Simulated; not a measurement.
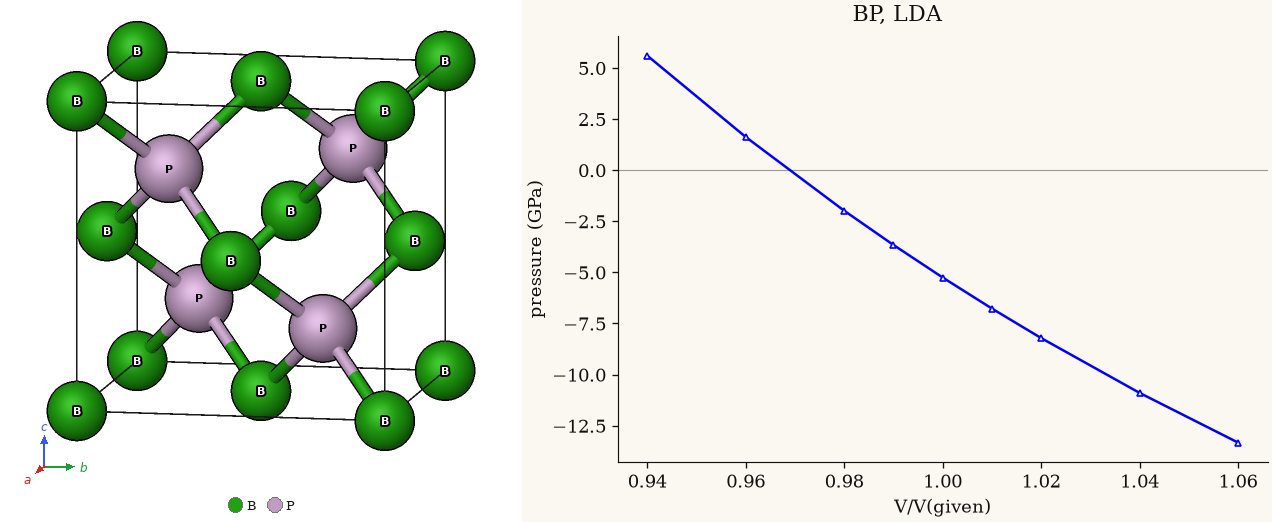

Method: periodic Kohn-Sham DFT of a crystal at fixed atoms, scaled to the stated factor times the given cell; pressure positive in compression. Level: LDA.

method all-electron PAW; relativity scalar; k mesh 15×15×15; occupations Fermi–Dirac; smearing width 0.05 eV; nucleus Gaussian.

Cell as given: a = 3.209 Å, b = 3.209 Å, c = 3.209 Å, α = 60.00°, β = 60.00°, γ = 60.00°; 2 atoms.

**Figure.** Pressure against V/V(given) for BP, space group F-43m (No. 216). The conventional cell is drawn beside the plot.

V(given) is 11.68 Å³/atom.

The pressure falls from 5.6 GPa at V/V(given) 0.94 to −13.3 GPa at 1.06, and changes sign near 0.97. The volume at zero pressure from a fit of the pressures is 11.3 Å³/atom. The bulk modulus from that fit is 176 GPa.

Cost: 9 timed runs behind this (inputs of 2 atoms) took 7.8 to 13 s of wall time each (median 8.3 s), on one thread of Arm Neoverse V1. The hosts were shared, so the times are rough. The program was a development build.
